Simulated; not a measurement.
Al$_{2}$Cu: several calculations on one system

**1. Vibrations**

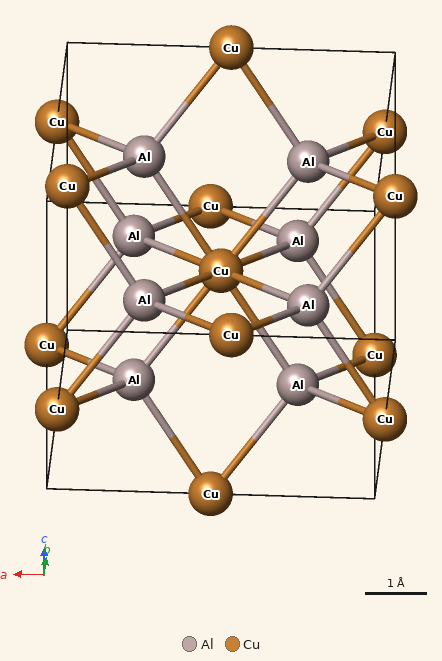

Phonons of solid Al₂Cu relaxed at 15 GPa, space group Fm-3m (No. 225), at the zone centre. A ball-and-stick model of the conventional cell (4 times the calculation's cell), seen from a free direction. Lengths and directions refer to the drawn axes.

Level of theory: DFT LDA, scalar-relativistic, plane waves, PAW. Set-up: plane-wave cutoff 420 eV; k-point mesh 16 × 16 × 16; occupations fermi dirac; smearing width 0.15 eV; target pressure 15 GPa; no spin polarisation.

The frequencies depend somewhat on the k-mesh and the smearing.

List the optical modes.

Answer. The calculation's cell holds 3 atoms, so there are 6 optical modes, in 2 levels. The optical modes span T₁u + T₂g. No level is unstable.

```csv
level,symmetry,frequency (cm⁻¹),activity
1,T₁u,325,infrared-active
2,T₂g,356,Raman-active
```

In this calculation the crystal has no gap, so free carriers would screen its infrared response.

The modes drawn as arrows (one member of each degenerate set):

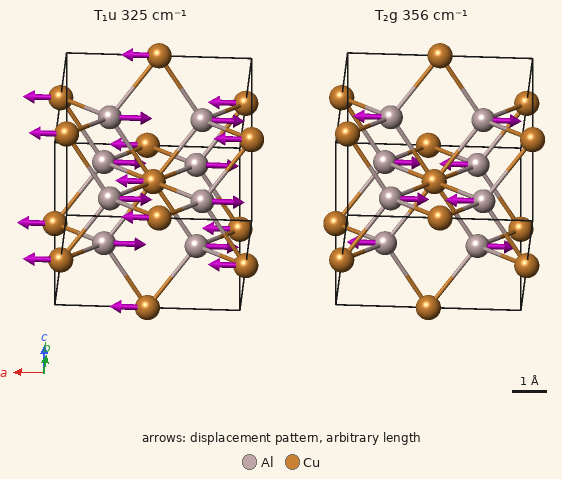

**2. One mode**

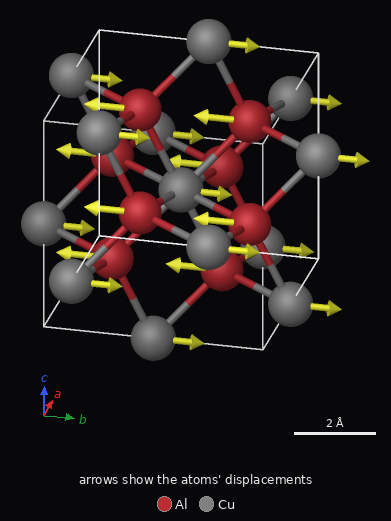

One vibrational mode of solid Al$_{2}$Cu relaxed at 3 GPa at the zone centre. The yellow arrows give the relative displacements of the atoms. A ball-and-stick model of the conventional cell (4 times the calculation's cell), seen from a free direction. Lengths and directions refer to the drawn axes.

These are results of DFT LDA, scalar-relativistic, plane waves, PAW, not measurements.

Input file:
```yaml
crystal:
  lattice:
    - [-1.9880672432, 1.9880672432, 2.8115516582]
    - [1.9880672432, -1.9880672432, 2.8115516582]
    - [1.9880672432, 1.9880672432, -2.8115516582]
  atoms:
    - { symbol: Al, position: [0.75, 0.25, 0.5] }
    - { symbol: Al, position: [0.25, 0.75, 0.5] }
    - { symbol: Cu, position: [0.5, 0.5, 0.0] }
basis:
  ecutwfc: 420
kpoints:
  mp_grid: { grid: [14, 14, 14] }
hamiltonian:
  xc: lda
scf:
  occupations: { method: fermi_dirac, width: 0.15 }
output:
  eigenvalues: true
phonons:
  method: dfpt
  eigenvectors: true
```

Run as
```bash
dft run input.yaml --threads 1 --pin off --max-ram 3072MiB --backend cpu --events-out ev --progress --plain --runs-dir out
```

The frequencies depend somewhat on the k-mesh and the smearing.

> Describe the mode and give its frequency.

This is the T₁u mode (triply degenerate; one member of the set is drawn) at 283 cm⁻¹, the lowest optical level, infrared-active by symmetry. The Al sublattice moves against the Cu sublattice, along b; the kinetic energy is shared as Al 54 %, Cu 46 %. In this calculation the crystal has no gap, so free carriers would screen its infrared response.

**3. One mode**

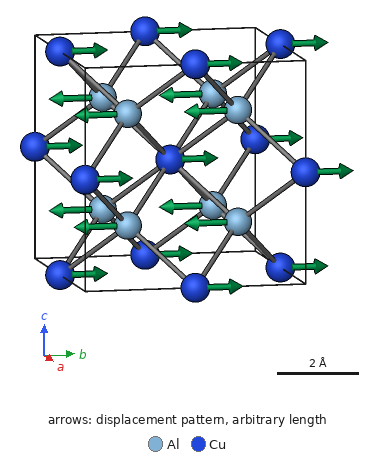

One vibrational mode of crystalline Al2Cu at 0.98 times its rest volume at the zone centre. The green arrows give the relative displacements of the atoms. The picture is a ball-and-stick view of the conventional cell (4 times the calculation's cell), seen slightly off an axis. Lengths and directions refer to the drawn axes.

Level of theory: DFT LDA, scalar-relativistic, plane waves, PAW.

Input file:
```yaml
crystal:
  lattice:
    - [-1.9916337272, 1.9916337272, 2.8165954283]
    - [1.9916337272, -1.9916337272, 2.8165954283]
    - [1.9916337272, 1.9916337272, -2.8165954283]
  atoms:
    - { symbol: Al, position: [0.75, 0.25, 0.5] }
    - { symbol: Al, position: [0.25, 0.75, 0.5] }
    - { symbol: Cu, position: [0.5, 0.5, 0.0] }
basis:
  ecutwfc: 420
kpoints:
  mp_grid: { grid: [14, 14, 14] }
hamiltonian:
  xc: lda
scf:
  occupations: { method: fermi_dirac, width: 0.15 }
output:
  eigenvalues: true
phonons:
  method: dfpt
  eigenvectors: true
```

Run as
```bash
dft run input.yaml --threads 1 --pin off --max-ram 3072MiB --backend cpu --events-out ev --progress --plain --runs-dir out
```

The frequencies depend somewhat on the k-mesh and the smearing.

Q: Give the symmetry, activity and frequency of this mode.

A: This is the T₁u mode (triply degenerate; one member of the set is drawn) at 8.41 THz, the lowest optical level, infrared-active by symmetry. The Al sublattice moves against the Cu sublattice, along b; the kinetic energy is shared as Al 54 %, Cu 46 %. In this calculation the crystal has no gap, so free carriers would screen its infrared response.

**4. Softest mode**

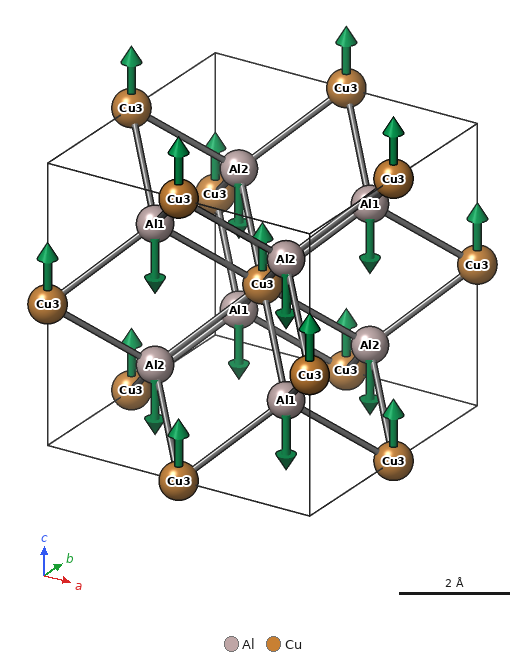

The lowest optical mode of a crystal of Al2Cu, space group Fm-3m (No. 225), at the zone centre. Displacements are drawn as green arrows; their common scale and sign are arbitrary. Style: ball-and-stick. Shown: the conventional cell (4 times the calculation's cell), from a free direction. Lengths and directions refer to the drawn axes.

Theory: DFT LDA, scalar-relativistic, plane waves, PAW. Set-up: plane-wave cutoff 420 eV; k-point mesh 14 × 14 × 14; occupations fermi dirac; smearing width 0.15 eV; no spin polarisation.

The frequencies depend somewhat on the k-mesh and the smearing.

Question: Is this crystal at a minimum with respect to the drawn distortion?

Answer: Yes: this softest mode has a real frequency, and so have all others here. That speaks for this wave vector alone: the rest of the zone isn't judged here. This is the T₁u mode (triply degenerate; one member of the set is drawn) at 8.11 THz, the lowest optical level, infrared-active by symmetry. The Al sublattice moves against the Cu sublattice, along c; the kinetic energy is shared as Al 54 %, Cu 46 %. In this calculation the crystal has no gap, so free carriers would screen its infrared response.

**5. Softest mode**

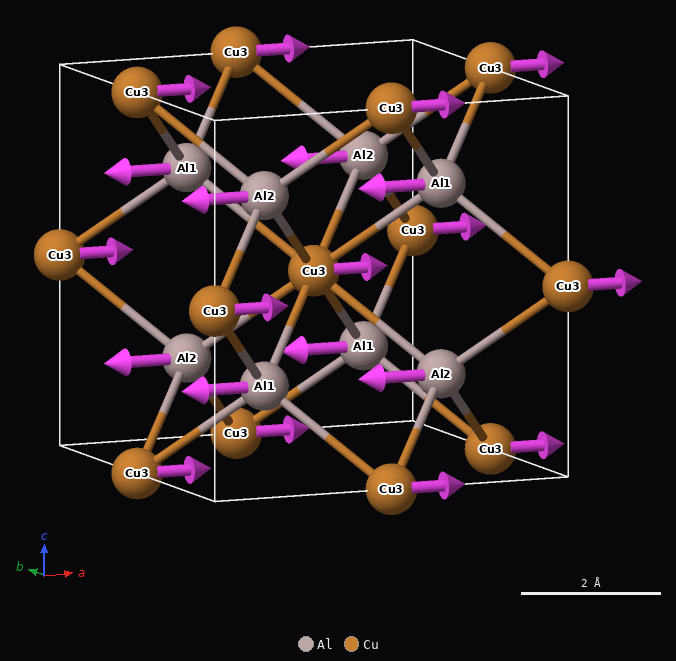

The lowest optical mode of crystalline Al₂Cu relaxed at 8 GPa, space group Fm-3m (No. 225), at the zone centre. Displacements are drawn as pink arrows; their common scale and sign are arbitrary. Style: ball-and-stick. Shown: the conventional cell (4 times the calculation's cell), slightly off an axis. Lengths and directions refer to the drawn axes.

Method: DFT LDA, scalar-relativistic, plane waves, PAW. Settings: plane-wave cutoff 420 eV; k-point mesh 16 × 16 × 16; occupations fermi dirac; smearing width 0.15 eV; target pressure 8 GPa; no spin polarisation.

The frequencies depend somewhat on the k-mesh and the smearing.

Question: Is this crystal at a minimum with respect to the drawn distortion?

Answer: Yes: this softest mode has a real frequency, and so have all others here. That speaks for this wave vector alone: the rest of the zone isn't judged here. This is the T₁u mode (triply degenerate; one member of the set is drawn) at 302 cm⁻¹, the lowest optical level, infrared-active by symmetry. The Al sublattice moves against the Cu sublattice, along a; the kinetic energy is shared as Al 54 %, Cu 46 %. In this calculation the crystal has no gap, so free carriers would screen its infrared response.

Run times: 5 timed runs behind this (LDA phonon) needed 59 to 81 s of wall time each (median 60 s), on one thread of Arm Neoverse V1. The hosts were shared, and the program was a development build.
